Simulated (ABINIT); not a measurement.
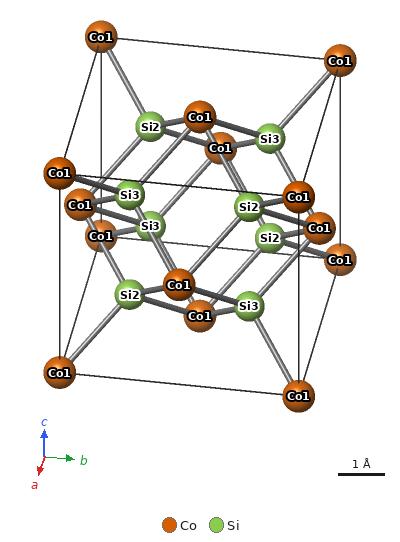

**Figure 1.** The input geometry (ball-and-stick view of the cell 4 times as large as that of the calculation, set on its symmetry axes, seen at an oblique angle; atoms are numbered from 1 in the order of the input). An atom can appear more than once, as a periodic image.

**Run report: CoSi$_{2}$, single-point calculation**

CoSi$_{2}$ (Fm-3m, 3 atoms in the cell), computed with Kohn-Sham DFT of a periodic cell, PBEsol, PseudoDojo NC SR PBEsol v0.4.1 standard, spin-polarised (ABINIT 10.8.3).

The structure derives from an entry of the Crystallography Open Database.

What the program printed:
```
.Version 10.8.3 of ABINIT
 Symmetries : space group Fm -3 m (#225); Bravais cF (face-center cubic)
================================================================================
 Values of the parameters that define the memory need of the present run
     intxc =       0    ionmov =       0      iscf =       7    lmnmax =       6
     lnmax =       6     mgfft =      45  mpssoang =       3    mqgrid =    3001
     natom =       3  nloc_mem =       1    nspden =       2   nspinor =       1
    nsppol =       2      nsym =      48    n1xccc =    2501    ntypat =       2
    occopt =       3   xclevel =       2
       mpw =        3394          nfft =       91125          nkpt =          20
================================================================================
================================================================================

--------------------------------------------------------------------------------
------------- Echo of variables that govern the present computation ------------
--------------------------------------------------------------------------------
 -outvars: echo values of preprocessed input variables --------
            acell      7.1568915753E+00  7.1568915753E+00  7.1568915753E+00 Bohr
              amu      5.89332000E+01  2.80855000E+01
             ecut      4.20000000E+01 Hartree
           enunit           1
              ixc     -116133
         kptrlatt        7    0    0      0    7    0      0    0    7
          kptrlen      5.00982410E+01
            natom           3
            nband          17
            ngfft          45      45      45
             nkpt          20
           nspden           2
           nsppol           2
            nstep         100
             nsym          48
           ntypat           2
           occopt           3
        prtebands           0
           prteig           0
           prtpot           1
         prtvclmb           1
           prtvha           1
            prtwf           0
            rprim      0.0000000000E+00  7.0710678120E-01  7.0710678120E-01
                       7.0710678120E-01  0.0000000000E+00  7.0710678120E-01
                       7.0710678120E-01  7.0710678120E-01  0.0000000000E+00
          spgroup         225
           spinat      0.0000000000E+00  0.0000000000E+00  2.0000000000E+00
                       0.0000000000E+00  0.0000000000E+00  0.0000000000E+00
                       0.0000000000E+00  0.0000000000E+00  0.0000000000E+00
           tolvrs      1.00000000E-10
           tsmear      1.83746611E-03 Hartree
            typat      1  2  2
           xangst      0.0000000000E+00  0.0000000000E+00  0.0000000000E+00
                       4.0170000000E+00  4.0170000000E+00  4.0170000000E+00
                       1.3390000000E+00  1.3390000000E+00  1.3390000000E+00
            xcart      0.0000000000E+00  0.0000000000E+00  0.0000000000E+00
                       7.5910298478E+00  7.5910298478E+00  7.5910298478E+00
                       2.5303432826E+00  2.5303432826E+00  2.5303432826E+00
             xred      0.0000000000E+00  0.0000000000E+00  0.0000000000E+00
                       7.5000000000E-01  7.5000000000E-01  7.5000000000E-01
                       2.5000000000E-01  2.5000000000E-01  2.5000000000E-01
            znucl       27.00000   14.00000

================================================================================

 chkinp: Checking input parameters for consistency.

================================================================================
== DATASET  1 ==================================================================

--- !DatasetInfo
iteration_state: {dtset: 1, }
dimensions: {natom: 3, nkpt: 20, mband: 17, nsppol: 2, nspinor: 1, nspden: 2, mpw: 3394, }
cutoff_energies: {ecut:  42.0, pawecutdg:  -1.0, }
electrons: {nelect:   2.50000000E+01, charge:   0.00000000E+00, occopt:   3.00000000E+00, tsmear:   1.83746611E-03, }
meta: {optdriver: 0, ionmov: 0, optcell: 0, iscf: 7, paral_kgb: 0, }
...

 Real(R)+Recip(G) space primitive vectors, cartesian coordinates (Bohr,Bohr^-1):
 R(1)=  0.0000000  5.0606866  5.0606866  G(1)= -0.0988008  0.0988008  0.0988008
 R(2)=  5.0606866  0.0000000  5.0606866  G(2)=  0.0988008 -0.0988008  0.0988008
 R(3)=  5.0606866  5.0606866  0.0000000  G(3)=  0.0988008  0.0988008 -0.0988008
 Unit cell volume ucvol=  2.5921392E+02 bohr^3
 Angles (23,13,12)=  6.00000000E+01  6.00000000E+01  6.00000000E+01 degrees

 getcut: wavevector=  0.0000  0.0000  0.0000  ngfft=  45  45  45
         ecut(hartree)=     42.000   => boxcut(ratio)=   2.10736

--- Pseudopotential description ------------------------------------------------
- pspini: atom type   1  psp file is ./Co.upf
12 -116133 2 -1 1388                          pspcod,pspxc,lmax,lloc,mmax
     nproj     2     2     2

- pspini: atom type   2  psp file is ./Si.upf
12 -116133 2 -1 1510                          pspcod,pspxc,lmax,lloc,mmax
     nproj     2     2     2

   8.63062665E+02                                ecore*ucvol(ha*bohr**3)
--------------------------------------------------------------------------------

================================================================================

--- !BeginCycle
iteration_state: {dtset: 1, }
solver: {iscf: 7, nstep: 100, nline: 4, wfoptalg: 0, }
tolerances: {tolvrs: 1.00E-10, }
...

     iter   Etot(hartree)      deltaE(h)  residm     vres2   difmagsph maxmagsph
 ETOT  1  -160.62834049669    -1.606E+02 2.148E-01 9.514E+02 5.874E-01 5.874E-01
 ETOT  2  -158.90080271363     1.728E+00 4.003E-02 2.838E+04 5.280E-01 5.936E-02
 ETOT  3  -160.71499243608    -1.814E+00 1.046E-02 7.416E+03 7.867E-02 1.380E-01
 ETOT  4  -160.15921213522     5.558E-01 2.407E-03 1.452E+04 1.817E-02 1.199E-01
 ETOT  5  -160.70376489742    -5.446E-01 2.362E-02 7.781E+03 3.071E-02 8.915E-02
 ETOT  6  -161.16032957068    -4.566E-01 2.660E-03 2.246E+03 6.348E-03 8.280E-02
 ETOT  7  -161.35324814012    -1.929E-01 1.544E-03 1.986E+01 5.656E-02 2.624E-02
 ETOT  8  -161.35237786374     8.703E-04 3.952E-04 3.125E+01 2.035E-03 2.828E-02
 ETOT  9  -161.35442711276    -2.049E-03 4.111E-04 6.203E+00 1.654E-02 1.174E-02
 ETOT 10  -161.35444920244    -2.209E-05 1.820E-04 5.997E+00 7.360E-03 4.383E-03
 ETOT 11  -161.35494574599    -4.965E-04 1.611E-04 9.137E-03 4.401E-03 1.827E-05
 ETOT 12  -161.35494631961    -5.736E-07 2.274E-04 3.984E-04 9.299E-05 7.472E-05
 ETOT 13  -161.35494636265    -4.304E-08 1.636E-04 9.062E-05 1.058E-05 6.414E-05
 ETOT 14  -161.35494637678    -1.413E-08 2.605E-04 3.513E-07 4.978E-05 1.436E-05
 ETOT 15  -161.35494637685    -6.420E-11 1.284E-04 2.678E-07 1.143E-05 2.925E-06
 ETOT 16  -161.35494637688    -2.825E-11 2.428E-04 6.697E-11 2.916E-06 6.699E-08

 At SCF step   16       vres2   =  6.70E-11 < tolvrs=  1.00E-10 =>converged.

 Cartesian components of stress tensor (hartree/bohr^3)
  sigma(1 1)=  1.93798928E-04  sigma(3 2)=  0.00000000E+00
  sigma(2 2)=  1.93798928E-04  sigma(3 1)=  0.00000000E+00
  sigma(3 3)=  1.93798928E-04  sigma(2 1)=  0.00000000E+00

--- !ResultsGS
iteration_state: {dtset: 1, }
comment   : Summary of ground state results
lattice_vectors:
- [  0.0000000,   5.0606866,   5.0606866, ]
- [  5.0606866,   0.0000000,   5.0606866, ]
- [  5.0606866,   5.0606866,   0.0000000, ]
lattice_lengths: [   7.15689,    7.15689,    7.15689, ]
lattice_angles: [ 60.000,  60.000,  60.000, ] # degrees, (23, 13, 12)
lattice_volume:   2.5921392E+02
convergence: {deltae: -2.825E-11, res2:  6.697E-11, residm:  2.428E-04, diffor: null, }
etotal    :  -1.61354946E+02
entropy   :   0.00000000E+00
fermie    :   3.42374146E-01
cartesian_stress_tensor: # hartree/bohr^3
- [  1.93798928E-04,   0.00000000E+00,   0.00000000E+00, ]
- [  0.00000000E+00,   1.93798928E-04,   0.00000000E+00, ]
- [  0.00000000E+00,   0.00000000E+00,   1.93798928E-04, ]
pressure_GPa:  -5.7018E+00
xred      :
- [  0.0000E+00,   0.0000E+00,   0.0000E+00, Co]
- [  7.5000E-01,   7.5000E-01,   7.5000E-01, Si]
- [  2.5000E-01,   2.5000E-01,   2.5000E-01, Si]
cartesian_forces: # hartree/bohr
- [ -2.94440404E-31,   2.25160309E-31,   1.73200238E-32, ]
- [  4.84960666E-31,  -1.38560190E-31,  -3.46400476E-31, ]
- [ -1.90520262E-31,  -8.66001189E-32,   3.29080452E-31, ]
force_length_stats: {min:   3.71069131E-31, max:   6.11865233E-31, mean:   4.57641153E-31, }
...

 Integrated electronic and magnetization densities in atomic spheres:
 ------------------------------------------------------------------------------------------------------------
 Radius=ratsph(iatom), smearing ratsm=  0.0000. Diff(up-dn)=approximate z local magnetic moment.
    Atom    Radius    up_density   dn_density  Total(up+dn)  Diff(up-dn)
    1 Co   2.00000     7.773657     7.773657     15.547314     0.000000
    2 Si   2.00000     0.878112     0.878112      1.756225    -0.000000
    3 Si   2.00000     0.878112     0.878112      1.756225    -0.000000
 ------------------------------------------------------------------------------------------------------------
  Sum:                 9.529881     9.529881     19.059763    -0.000000
 Total magnetization (from the atomic spheres):               -0.000000
 Total magnetization (exact up - dn):                         -0.000000

================================================================================

 ----iterations are completed or convergence reached----

 Mean square residual over all n,k,spin=   58.718E-08; max=  24.280E-05
 reduced coordinates (array xred) for    3 atoms
       0.000000000000      0.000000000000      0.000000000000
       0.750000000000      0.750000000000      0.750000000000
       0.250000000000      0.250000000000      0.250000000000
 rms dE/dt=  1.7618E-30; max dE/dt=  3.6814E-30; dE/dt below (all hartree)
    1       0.000000000000      0.000000000000      0.000000000000
    2       0.000000000000     -0.000000000000     -0.000000000000
    3       0.000000000000     -0.000000000000      0.000000000000

 cartesian coordinates (angstrom) at end:
    1      0.00000000000000     0.00000000000000     0.00000000000000
    2      4.01700000003914     4.01700000003914     4.01700000003914
    3      1.33900000001305     1.33900000001305     1.33900000001305

 cartesian forces (hartree/bohr) at end:
    1     -0.00000000000000     0.00000000000000     0.00000000000000
    2      0.00000000000000    -0.00000000000000    -0.00000000000000
    3     -0.00000000000000    -0.00000000000000     0.00000000000000
 frms,max,avg= 2.7165396E-31 4.8496067E-31   0.000E+00  0.000E+00  0.000E+00 h/b

 cartesian forces (eV/Angstrom) at end:
    1     -0.00000000000000     0.00000000000000     0.00000000000000
    2      0.00000000000000    -0.00000000000000    -0.00000000000000
    3     -0.00000000000000    -0.00000000000000     0.00000000000000
 frms,max,avg= 1.3969008E-29 2.4937680E-29   0.000E+00  0.000E+00  0.000E+00 e/A
 length scales=  7.156891575332  7.156891575332  7.156891575332 bohr
              =  3.787263920000  3.787263920000  3.787263920000 angstroms
 Fermi (or HOMO) energy (eV) =   9.31648   Average Vxc (eV)= -11.94302
 Eigenvalues (   eV  ) for nkpt=  20  k points, SPIN UP:
 kpt#   1, nband= 17, wtk=  0.00292, kpt=  0.0000  0.0000  0.0000 (reduced coord)
 -85.22669  -48.67372  -48.67372  -48.67372   -3.82685    5.19850    5.19850    5.19850
   7.40011    7.40011   10.06553   12.71734   12.71734   12.71734   12.72788   12.72788
  12.72788
 prteigrs : prtvol=0 or 1, do not print more k-points.

 Eigenvalues (   eV  ) for nkpt=  20  k points, SPIN DOWN:
 kpt#   1, nband= 17, wtk=  0.00292, kpt=  0.0000  0.0000  0.0000 (reduced coord)
 -85.22669  -48.67372  -48.67372  -48.67372   -3.82685    5.19850    5.19850    5.19850
   7.40011    7.40011   10.06553   12.71734   12.71734   12.71734   12.72788   12.72788
  12.72788
 prteigrs : prtvol=0 or 1, do not print more k-points.

--- !EnergyTerms
iteration_state     : {dtset: 1, }
comment             : Components of total free energy in Hartree
kinetic             :  7.08756901438656E+01
hartree             :  5.91298560568692E+01
xc                  : -3.10481710473717E+01
Ewald energy        : -8.52028049812036E+01
psp_core            :  3.32953829408513E+00
local_psp           : -1.60774995286937E+02
non_local_psp       : -1.76637394502381E+01
internal            : -1.61354626270931E+02
'-kT*entropy'       : -3.20105944805314E-04
total_energy        : -1.61354946376876E+02
total_energy_eV     : -4.39069176856072E+03
band_energy         : -1.37021343464899E+01
...

 Cartesian components of stress tensor (hartree/bohr^3)
  sigma(1 1)=  1.93798928E-04  sigma(3 2)=  0.00000000E+00
  sigma(2 2)=  1.93798928E-04  sigma(3 1)=  0.00000000E+00
  sigma(3 3)=  1.93798928E-04  sigma(2 1)=  0.00000000E+00

-Cartesian components of stress tensor (GPa)         [Pressure= -5.7018E+00 GPa]
- sigma(1 1)=  5.70176131E+00  sigma(3 2)=  0.00000000E+00
- sigma(2 2)=  5.70176131E+00  sigma(3 1)=  0.00000000E+00
- sigma(3 3)=  5.70176131E+00  sigma(2 1)=  0.00000000E+00

== END DATASET(S) ==============================================================
================================================================================

 -outvars: echo values of variables after computation  --------
            acell      7.1568915753E+00  7.1568915753E+00  7.1568915753E+00 Bohr
           etotal     -1.6135494638E+02
            fcart     -2.9444040439E-31  2.2516030924E-31  1.7320023788E-32
                       4.8496066605E-31 -1.3856019030E-31 -3.4640047575E-31
                      -1.9052026166E-31 -8.6600118938E-32  3.2908045196E-31
            rprim      0.0000000000E+00  7.0710678120E-01  7.0710678120E-01
                       7.0710678120E-01  0.0000000000E+00  7.0710678120E-01
                       7.0710678120E-01  7.0710678120E-01  0.0000000000E+00
           strten      1.9379892779E-04  1.9379892779E-04  1.9379892779E-04
                       0.0000000000E+00  0.0000000000E+00  0.0000000000E+00
           xangst      0.0000000000E+00  0.0000000000E+00  0.0000000000E+00
                       4.0170000000E+00  4.0170000000E+00  4.0170000000E+00
                       1.3390000000E+00  1.3390000000E+00  1.3390000000E+00
             xred      0.0000000000E+00  0.0000000000E+00  0.0000000000E+00
                       7.5000000000E-01  7.5000000000E-01  7.5000000000E-01
                       2.5000000000E-01  2.5000000000E-01  2.5000000000E-01
 Calculation completed.
```

The run was set up as follows.

Input:
```
# Pseudopotentials
pp_dirpath "./"
pseudos "Co.upf, Si.upf"

# Structure
acell 3.78726392 3.78726392 3.78726392 Angstrom
rprim
     0.0000000000     0.7071067812     0.7071067812
     0.7071067812     0.0000000000     0.7071067812
     0.7071067812     0.7071067812     0.0000000000
ntypat 2
znucl 27 14
natom 3
typat 1 2 2
xred
     0.0000000000     0.0000000000     0.0000000000
     0.7500000000     0.7500000000     0.7500000000
     0.2500000000     0.2500000000     0.2500000000

# Plane-wave basis
ecut 42.0

# k points
kptopt 1
ngkpt 7 7 7
nshiftk 1
shiftk 0.0 0.0 0.0

# Exchange and correlation
ixc -116133

# Bands and occupations
nband 17
occopt 3
tsmear 0.05 eV

# Spin
nsppol 2
spinat
     0.0000000000     0.0000000000     2.0000000000
     0.0000000000     0.0000000000     0.0000000000
     0.0000000000     0.0000000000     0.0000000000

# SCF cycle
nstep 100
tolvrs 1.0e-10

# Output
iomode 3
prtwf 0
prteig 0
prtebands 0
enunit 1
prtden 1
prtvha 1
prtvclmb 1
prtpot 1
```

Run as:
```bash
abinit run.abi > log 2>&1
```

Key numbers:

- outcome: converged
- space group (tolerance 0.01 Å): Fm-3m (225)
- electrons treated: 25
- free energy: −4390.6918 eV
- Fermi energy: 9.316 eV
- gap on the k-point mesh: none (metallic)
- net moment of the cell: 0.00 μB
- pressure: −5.70 GPa
- largest force (length of the vector): under 0.001 eV/Å
- hardware: 1 thread of Intel Xeon @ 2.90GHz (Ice Lake), 32 GiB of memory available, shared host
- wall time: 2 min
- peak memory: 0.13 GiB

Remarks:

The cell is under a tension of 5.7 GPa at this level, so it is not at its equilibrium volume.
